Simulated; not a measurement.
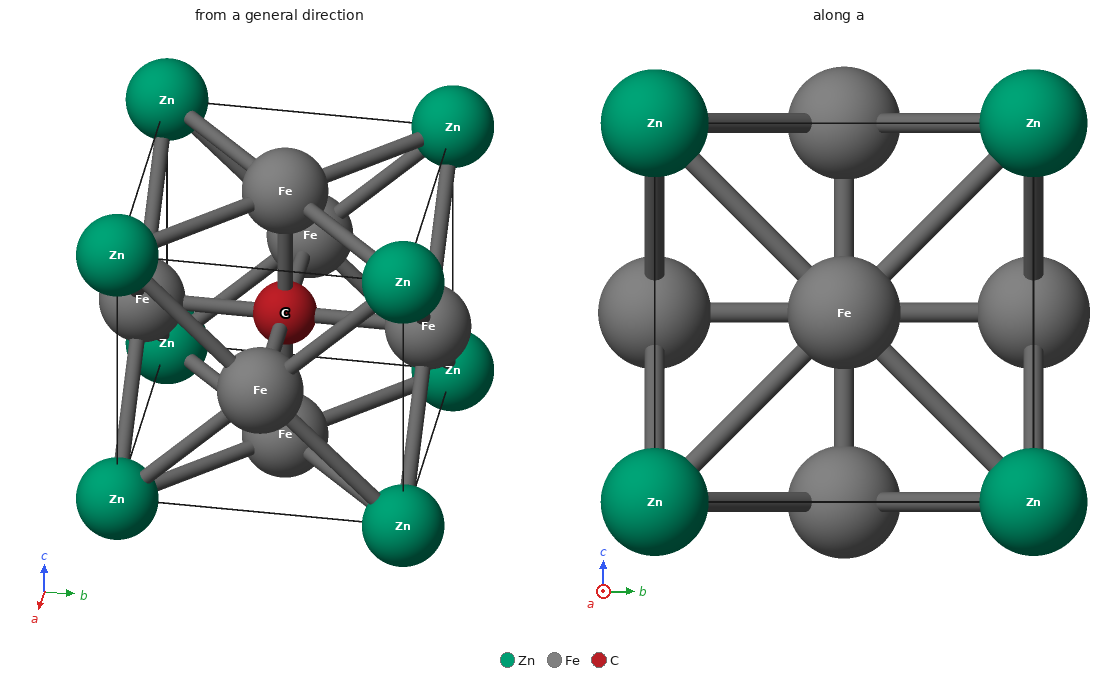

View from a general direction and along the a axis, drawn as a ball-and-stick model. The frame is the conventional unit cell; atoms at its boundary are shown with their periodic copies.

Lattice: a = 3.773 Å, b = 3.773 Å, c = 3.773 Å, α = 90.00°, β = 90.00°, γ = 90.00°.

Question: Determine the stoichiometry.

Answer: ZnFe₃C. The cell holds 1 Zn, 3 Fe, 1 C, counting shared atoms by their share.

Question: Identify the space group.

Answer: Pm-3m (No. 221), with Zn on 1a, Fe on 3c and C on 1b.

Question: What is the name of this structure type?

Answer: Cubic antiperovskite.

Question: Describe the connectivity.

Answer: The bonds build a three-dimensional framework.

Origin of the cell: a structure listed in the Materials Project. Earlier steps of the study may have refined or changed the cell and positions. It went into a calculation with the program.

Timing: the PBE single point behind this (5 atoms in its input) took 23 s on one thread of Arm Neoverse V2, with a peak memory of 0.47 GiB. The host was shared, and the program was a development build.
